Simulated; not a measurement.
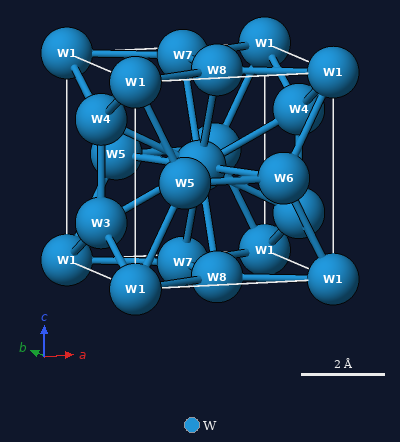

The structure (ball-and-stick view of the cell of the calculation, seen slightly off an axis; atoms are numbered from 1 in the order of the input). Near neighbours in the crystal (not all of them lie inside the picture): W has 12 W at 2.84 Å; W has 6 W at 2.54 to 2.84 Å.

## What a change does: single-point calculation on W

System: W (Pm-3n, 8 atoms in the cell).
Method of run 1: DFT PBEsol, scalar-relativistic, plane waves, PAW, no spin polarisation.

The structure derives from an entry of the Crystallography Open Database. Text and figures count atoms from 1; the logs count them from 0 in places.

## Input, run 1
```yaml
crystal:
  lattice:
    - [5.083, 0.0, 0.0]
    - [0.0, 5.083, 0.0]
    - [0.0, 0.0, 5.083]
  atoms:
    - { symbol: W, position: [0.0, 0.0, 0.0] }
    - { symbol: W, position: [0.5, 0.5, 0.5] }
    - { symbol: W, position: [0.0, 0.5, 0.25] }
    - { symbol: W, position: [0.0, 0.5, 0.75] }
    - { symbol: W, position: [0.25, 0.0, 0.5] }
    - { symbol: W, position: [0.75, 0.0, 0.5] }
    - { symbol: W, position: [0.5, 0.75, 0.0] }
    - { symbol: W, position: [0.5, 0.25, 0.0] }
basis:
  ecutwfc: 420
kpoints:
  mp_grid: { grid: [8, 8, 8] }
hamiltonian:
  xc: pbesol
scf:
  occupations: { method: gaussian, width: 0.1 }
output:
  forces: true
  stress: true
  eigenvalues: true
  populations: true
```

Command:
```bash
dft run input.yaml --threads 2 --pin off --max-ram 5120MiB --backend cpu --events-out ev --progress --plain --runs-dir out
```

Hardware: 2 threads of Intel Xeon (Granite Rapids), 32 GiB of memory available, shared host.

## Output, shortened to warnings, some set-up lines, iterations and results (run 1)
```
Basis set: ecut = 420 eV, 2553 PW (Γ), exchange–correlation on 72×72×72 points (8 copies of the dense FFT grid, shifted against one another)
Symmetry: 48 space group operations
k-points: 35 of 512
Initial density: superposition of atomic densities (neutral atoms: chi_scale 0, normalization atom), corrected by the library's trained network
[...]
SCF iter   1: F=—  HF=-82051.684645 eV  |F-HF|=—  |Δ(HF+E_count)|=         —  Δρ=5.01e-3  dr2=2.41e-2  ethr=1.77e-3  ⟨swp⟩=4.1  Hψ=8841  notcnv=0
SCF iter   2: F=—  HF=-82051.679921 eV  |F-HF|=—  |Δ(HF+E_count)|=   4.72e-3  Δρ=2.76e-3  dr2=6.29e-3  ethr=2.15e-5  ⟨swp⟩=1.1  Hψ=2770  notcnv=0
SCF iter   3: F=—  HF=-82051.678425 eV  |F-HF|=—  |Δ(HF+E_count)|=   1.50e-3  Δρ=3.26e-4  dr2=2.10e-4  ethr=5.62e-6  ⟨swp⟩=2.0  Hψ=2832  notcnv=0
SCF iter   4: F=—  HF=-82051.678397 eV  |F-HF|=—  |Δ(HF+E_count)|=   2.77e-5  Δρ=8.01e-5  dr2=4.11e-6  ethr=1.88e-7  ⟨swp⟩=2.0  Hψ=3044  notcnv=0
SCF iter   5: F=—  HF=-82051.678261 eV  |F-HF|=—  |Δ(HF+E_count)|=   1.36e-4  Δρ=1.09e-5  dr2=1.01e-7  ethr=3.67e-9  ⟨swp⟩=2.3  Hψ=3275  notcnv=0
SCF iter   6: F=-82051.678261 eV  HF=-82051.678261 eV  |F-HF|=9.46e-10  |Δ(HF+E_count)|=   1.49e-8  Δρ=1.56e-6  dr2=2.82e-9  ethr=8.93e-11  ⟨swp⟩=8.8  Hψ=8879  notcnv=0
SCF 1 converged in 6 iterations: F = -82051.678261 eV  dr2 = 2.82e-9
SCF converged after 6 iterations
Free energy (F): -82051.678261 eV
Harris-Foulkes:  -82051.678261 eV  (|F-HF|=9.46e-10)
Internal energy: -82051.668140 eV  (E = F + TS)
E sigma→0 (E₀):  -82051.673200 eV
Entropy (-TS):   -0.010121 eV (-1.265 meV/atom)
Fermi energy:    21.351754 eV
--- Per-component energies (eV) ---
  E_band       = -765.271759
  E_kinetic    = 3590.731851
  E_local      = -5064.540353  (includes V_loc(G=0)·N_el)
  E_nonlocal   = 24.365418
  E_hartree    = 1801.980298
  E_xc         = -2117.755913
  E_vxc        = -1903.852501  (∫ρ·V_xc dr)
  E_paw        = -67487.619702  (= ΣΔE_a)
  E_vpaw       = -1015.935962  (= ΣTr[D̂ρ^β])
  E_aug_tail   = -0.000500  (compensation charges beyond the density's cutoff)
  E_ewald      = -12800.603576
  E_core_change = 1.774337  (= ΣΔE_core)
  E_smearing   = -0.010121  (= −TS)
  E_closure    = 0.000000  (closes the sum)
  Σ components = -82051.678261   (vs F -82051.678261, Δ=0.00e0)
--- Forces (eV/Å), atoms counted from 1 ---
  atom   1  W      0.00000000    -0.00000000     0.00000000
  atom   2  W      0.00000000    -0.00000000    -0.00000000
  atom   3  W      0.00000000     0.00000000    -0.00000000
  atom   4  W      0.00000000     0.00000000     0.00000000
  atom   5  W     -0.00000000     0.00000000     0.00000000
  atom   6  W     -0.00000000    -0.00000000     0.00000000
  atom   7  W     -0.00000000    -0.00000000     0.00000000
  atom   8  W      0.00000000    -0.00000000     0.00000000
  max |Σ_I F_I| component: 5.09e-17 eV/Å
--- Stress (GPa, compression-positive) ---
       -9.018357       0.000000      -0.000000
       -0.000000      -9.018357       0.000000
        0.000000      -0.000000      -9.018357
  P = ⅓ Tr σ = -9.0184 GPa (-90.184 kbar)
--- Löwdin populations: 8 sites ---
  site symbol       q [e]
     0      W     13.8854
     1      W     13.8854
     2      W     13.8600
     3      W     13.8600
     4      W     13.8600
     5      W     13.8600
     6      W     13.8600
     7      W     13.8600
  spilling = 0.009548 (of n_electrons = 112.000000)
```

For run 2 the input was changed thus:
```diff
-  mp_grid: { grid: [8, 8, 8] }
+  mp_grid: { grid: [4, 4, 4] }
-  populations: true
```

How does run 2 compare with run 1?

The free energy of run 2 is 2.7 meV per atom lower, which measures how much it depends on this numerical setting. The pressure goes from −9.02 to −9.32 GPa. The number of SCF iterations is the same. The irreducible k-points go from 35 to 10.

## Output, shortened to warnings, some set-up lines, iterations and results (run 2)
```
Basis set: ecut = 420 eV, 2553 PW (Γ), exchange–correlation on 72×72×72 points (8 copies of the dense FFT grid, shifted against one another)
Symmetry: 48 space group operations
k-points: 10 of 64
Initial density: superposition of atomic densities (neutral atoms: chi_scale 0, normalization atom), corrected by the library's trained network
[...]
SCF iter   1: F=—  HF=-82051.702459 eV  |F-HF|=—  |Δ(HF+E_count)|=         —  Δρ=3.59e-3  dr2=7.94e-3  ethr=1.77e-3  ⟨swp⟩=4.1  Hψ=2529  notcnv=0
SCF iter   2: F=—  HF=-82051.700211 eV  |F-HF|=—  |Δ(HF+E_count)|=   2.25e-3  Δρ=2.00e-3  dr2=2.39e-3  ethr=7.09e-6  ⟨swp⟩=2.1  Hψ=1306  notcnv=0
SCF iter   3: F=—  HF=-82051.699695 eV  |F-HF|=—  |Δ(HF+E_count)|=   5.16e-4  Δρ=1.72e-4  dr2=2.46e-5  ethr=2.13e-6  ⟨swp⟩=2.0  Hψ=863  notcnv=0
SCF iter   4: F=—  HF=-82051.699544 eV  |F-HF|=—  |Δ(HF+E_count)|=   1.51e-4  Δρ=3.65e-5  dr2=1.12e-6  ethr=2.19e-8  ⟨swp⟩=2.2  Hψ=925  notcnv=0
SCF iter   5: F=-82051.699543 eV  HF=-82051.699543 eV  |F-HF|=2.04e-8  |Δ(HF+E_count)|=   2.19e-7  Δρ=6.46e-6  dr2=5.00e-8  ethr=1.00e-9  ⟨swp⟩=2.4  Hψ=950  notcnv=0
SCF iter   6: F=-82051.699543 eV  HF=-82051.699543 eV  |F-HF|=8.15e-10  |Δ(HF+E_count)|=   1.29e-8  Δρ=1.09e-6  dr2=1.33e-9  ethr=4.46e-11  ⟨swp⟩=6.8  Hψ=2435  notcnv=0
SCF 1 converged in 6 iterations: F = -82051.699543 eV  dr2 = 1.33e-9
SCF converged after 6 iterations
Free energy (F): -82051.699543 eV
Harris-Foulkes:  -82051.699543 eV  (|F-HF|=8.15e-10)
Internal energy: -82051.685461 eV  (E = F + TS)
E sigma→0 (E₀):  -82051.692502 eV
Entropy (-TS):   -0.014082 eV (-1.760 meV/atom)
Fermi energy:    21.489494 eV
--- Per-component energies (eV) ---
  E_band       = -765.962845
  E_kinetic    = 3590.328452
  E_local      = -5063.576241  (includes V_loc(G=0)·N_el)
  E_nonlocal   = 24.358648
  E_hartree    = 1801.268947
  E_xc         = -2117.665227
  E_vxc        = -1903.740499  (∫ρ·V_xc dr)
  E_paw        = -67487.570302  (= ΣΔE_a)
  E_vpaw       = -1015.872447  (= ΣTr[D̂ρ^β])
  E_aug_tail   = -0.000500  (compensation charges beyond the density's cutoff)
  E_ewald      = -12800.603576
  E_core_change = 1.774337  (= ΣΔE_core)
  E_smearing   = -0.014082  (= −TS)
  E_closure    = -0.000000  (closes the sum)
  Σ components = -82051.699543   (vs F -82051.699543, Δ=0.00e0)
--- Forces (eV/Å), atoms counted from 1 ---
  atom   1  W      0.00000000     0.00000000     0.00000000
  atom   2  W      0.00000000    -0.00000000     0.00000000
  atom   3  W      0.00000000     0.00000000    -0.00000000
  atom   4  W      0.00000000    -0.00000000     0.00000000
  atom   5  W      0.00000000     0.00000000     0.00000000
  atom   6  W      0.00000000    -0.00000000     0.00000000
  atom   7  W     -0.00000000     0.00000000     0.00000000
  atom   8  W      0.00000000    -0.00000000     0.00000000
  max |Σ_I F_I| component: 1.76e-17 eV/Å
--- Stress (GPa, compression-positive) ---
       -9.318596       0.000000       0.000000
        0.000000      -9.318596       0.000000
        0.000000       0.000000      -9.318596
  P = ⅓ Tr σ = -9.3186 GPa (-93.186 kbar)
```

## The two runs side by side

```csv
quantity,run 1,run 2
outcome,converged,converged
free energy per atom (eV),−10256.4598,−10256.4624
"energy per atom, smearing taken to zero (eV)",−10256.4592,−10256.4616
gap on the mesh (eV),0.00,0.00
pressure (GPa),−9.02,−9.32
largest force (eV/Å),0.000,0.000
SCF iterations,6,6
irreducible k-points,35,10
plane waves at Γ,2553,2553
wall time (shared host),5.2 s,1.4 s
```

For both runs: Spin–orbit coupling is left out, which matters for W. For run 1: The cell is under a tension of 9.0 GPa at this level, so it is not at its volume of zero pressure. For run 2: The cell is under a tension of 9.3 GPa at this level, so it is not at its volume of zero pressure.
